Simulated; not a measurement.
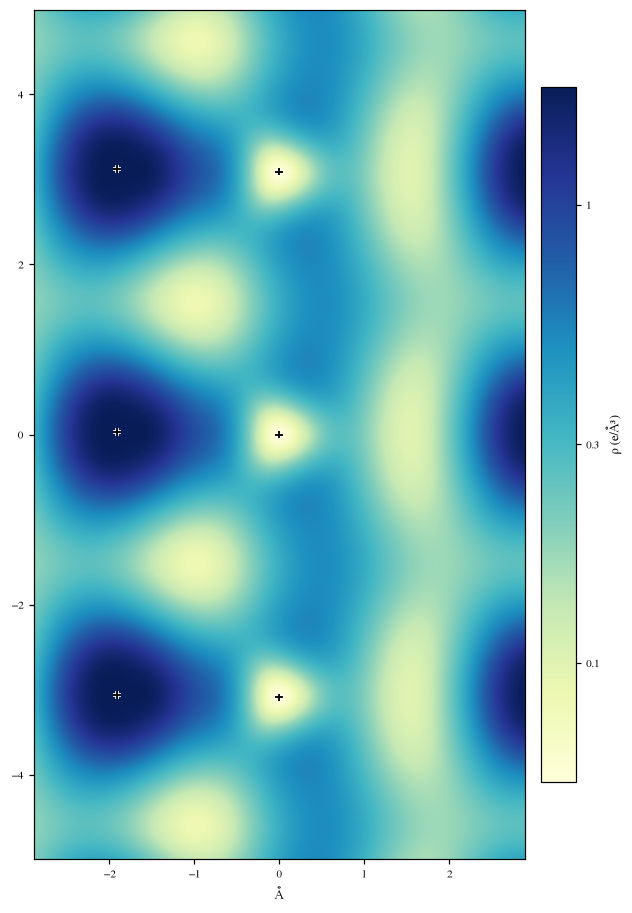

The valence electron density on a plane through atoms (crosses mark nuclei in the plane).

Method: DFT PBE, scalar-relativistic, plane waves, PAW.

Candidates:
A. SiC, a = 3.09 Å, b = 5.07 Å, c = 3.09 Å, α = 90.00°, β = 120.00°, γ = 90.00°. Space group P2₁; not relaxed (largest force 0.4 eV/Å).
B. BP, a = 4.55 Å, b = 4.55 Å, c = 4.55 Å, α = 90.00°, β = 90.00°, γ = 90.00°. Space group F-43m; a cell that goes back to a database of computed crystals (as listed there, or changed since), not necessarily the ambient phase.

**Which candidate gave the map?**

Candidate A: SiC on the (100) plane of the conventional cell, which holds Si and C. Si–C (1.91 Å): ρ at the midpoint is about 0.85 e/Å³.

Time and hardware: of two timed runs behind this, the shorter took 1.9 s of wall time and the longer 4.6 s, on 2 to 4 threads of Intel Xeon 6975P-C (Granite Rapids). Shared hosts; development build.
